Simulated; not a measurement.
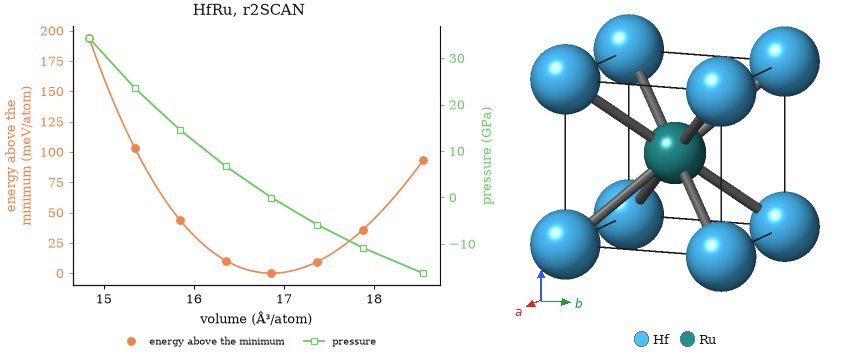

Energy above the minimum and pressure against volume for HfRu, space group Pm-3m (No. 221). The conventional cell is drawn beside the plot.

A third-order Birch–Murnaghan fit gives V0 = 16.86 Å³/atom, B0 = 208 GPa and B′ = 3.9. The energy above the minimum is 193.8 meV/atom at volume 14.839 Å³/atom and 93.4 meV/atom at 18.548 Å³/atom; the lowest computed point is at volume 16.862 Å³/atom (−0.1 meV/atom), in a single well. The pressure falls from 34.30 GPa at volume 14.839 Å³/atom to −16.34 GPa at 18.548 Å³/atom, and changes sign near 16.86 Å³/atom. The solid is metallic at every point.

How it was computed, with an electronic-structure code: third-order Birch-Murnaghan fit to density functional energies at scaled volumes of the given relaxed cell, shape and atoms relaxed at each volume (as far as symmetry leaves them free); energies count from the fitted minimum; plane waves with PAW datasets, Γ-centred k mesh. Level: r2SCAN, no spin polarisation.

- wave cutoff: 500 eV
- k mesh: 14×14×14
- occupations: Gaussian
- smearing width: 0.1 eV

Cell as given: a = 3.231 Å, b = 3.231 Å, c = 3.231 Å, α = 90.00°, β = 90.00°, γ = 90.00°; 2 atoms.

Wall-clock times with 2 atoms in the input, where recorded: r2SCAN single point (7 runs), 10 to 15 s each; r2SCAN cell relaxation, 44 s. They ran on one thread of Arm Neoverse V2. Each time covers all that its run computed. The hosts were shared with other jobs. The program was a development build.
